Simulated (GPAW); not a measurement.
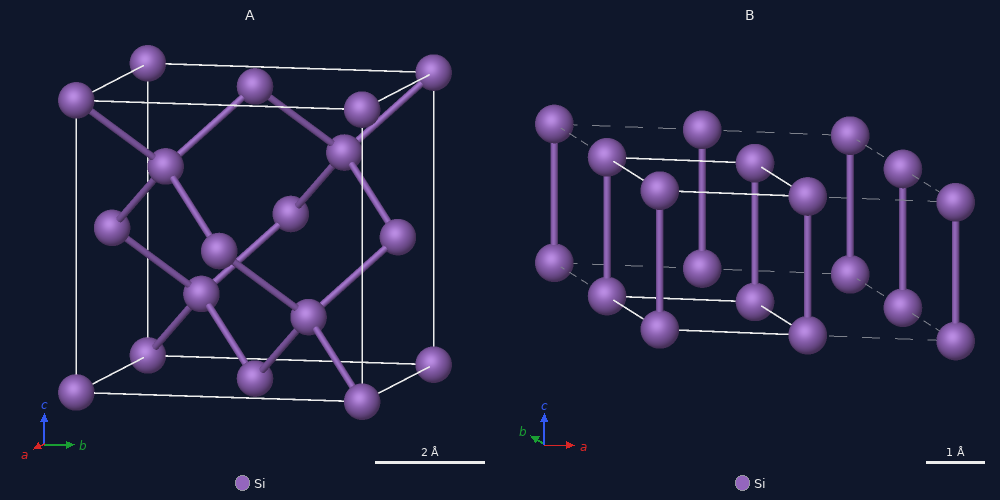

Two structures of Si, each relaxed (cell and atoms) at zero pressure; conventional cells in solid outline, small ones repeated, each panel with its own scale. Alike in all runs: GPAW 26.7.0; functional PBEsol; potentials PAW data sets generated in the run's folder for this functional; cutoff 600 eV; occupations fermi-dirac, width 0.05 eV; no spin polarisation; no spin-orbit coupling.

> Name the structure in each panel.

A: diamond, Fd-3m; B: simple hexagonal, P6/mmm.

> Rank them by energy, lowest first.

A, then B (+190 meV/atom), static energies at zero smearing.

> Could pressure favour another of these structures?

B is denser (14.8 against 20.1 Å³/atom), so pressure favours it. Setting PΔV equal to ΔE at fixed volumes gives a first estimate of 5.7 GPa for the crossing; compression of both forms, other phases and heat would move it.

> Collect the results in a table.

| panel | space group | E − E(lowest) (meV/atom) | volume (Å³/atom) | gap (eV) |
| --- | --- | --- | --- | --- |
| A | Fd-3m | 0 | 20.1 | 0.52 |
| B | P6/mmm | 190 | 14.8 | metal |

The starts are database entries or structure types tried for this composition, and the most stable form need not be among them. Gaps are the least found among the computed k-points; where the band edges lie elsewhere, the true gap is smaller, at times by an eV.

Caveat: the grids may change between steps; semilocal functionals give gaps below the measured ones.

Cost: of two timed runs behind this (PBEsol cell relaxation), the shorter took 22 s of wall time and the longer 25 s, on one thread of Arm Neoverse V1. The hosts were shared with other jobs, which can slow a run.
